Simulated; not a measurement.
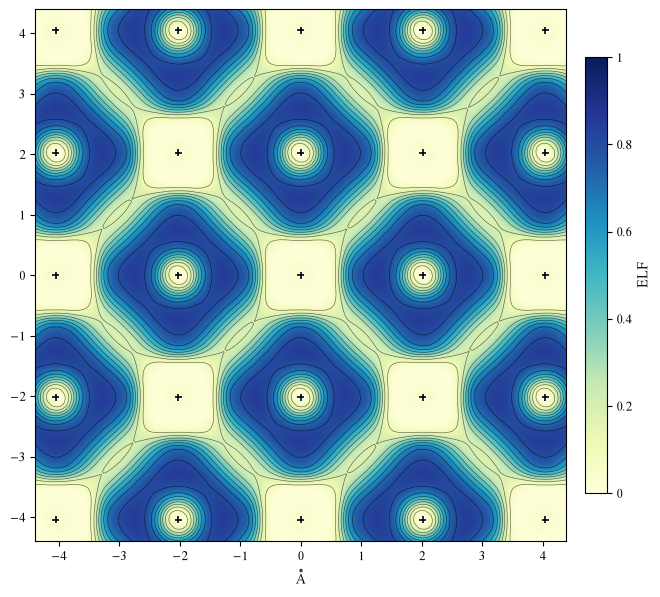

The ELF on a plane through atoms (crosses mark nuclei in the plane).

Theory: DFT PBEsol, scalar-relativistic, plane waves, PAW.

Candidates:
A. SiC (interface cell), a = 3.08 Å, b = 7.55 Å, c = 10.92 Å, α = 90.00°, β = 90.00°, γ = 90.00°. 
B. AlN, a = 4.05 Å, b = 4.05 Å, c = 4.05 Å, α = 90.00°, β = 90.00°, γ = 90.00°. Space group Fm-3m; a cell that goes back to a database of computed crystals (as listed there, or changed since), not necessarily the ambient phase.

Which system is this?

Answer. Candidate B: AlN on the (001) plane of the conventional cell, which holds Al and N. Al–N (2.02 Å): the ELF peaks at about 0.85 in the valence shell of N, 0.8 Å from its nucleus, and is about 0.80 at the midpoint.

Time and hardware: of two timed runs behind this (PBEsol cell relaxation), the shorter took 2.6 s of wall time and the longer 4.4 min, on 2 to 4 threads of Arm Neoverse V1 or Arm Neoverse V2. Shared hosts; development build.
